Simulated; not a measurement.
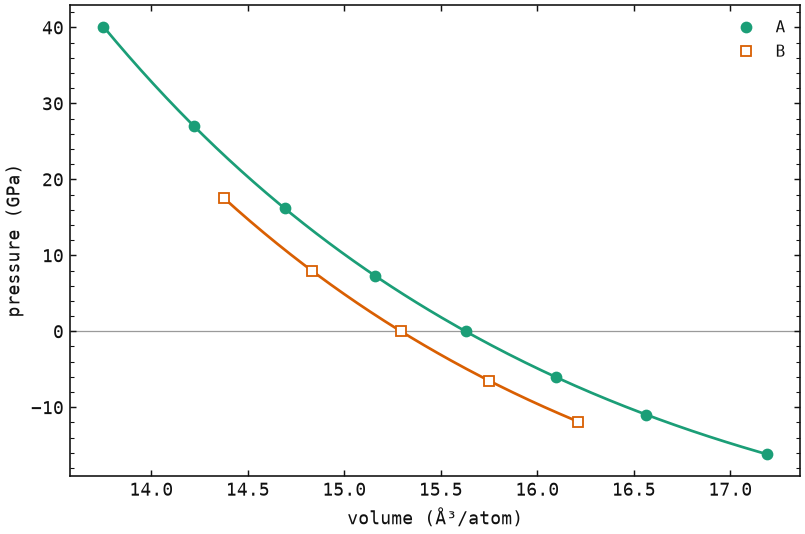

The picture above shows the pressure against volume, with one curve for each functional, for AgPt₃ (space group Pm-3m). The labels are replaced by letters. In alphabetical order the cases are: PBEsol; r2SCAN.

How it was computed, with an electronic-structure code: third-order Birch-Murnaghan fit to density functional energies at scaled volumes of the given relaxed cell, shape and atoms relaxed at each volume; energies count from the fitted minimum; plane waves with PAW datasets, Γ-centred k mesh. All runs: no spin polarisation.

- k mesh: 10×10×10
- occupations: Gaussian
- smearing width: 0.1 eV

Which letter stands for which functional?

Answer. A: r2SCAN; B: PBEsol.

Timing: 13 of the runs behind this (inputs of 4 atoms) took 6.8 to 82 s of wall time each (median 19 s), on one thread of Arm Neoverse V1 or Arm Neoverse V2. The hosts were shared with other jobs. The program was a development build.
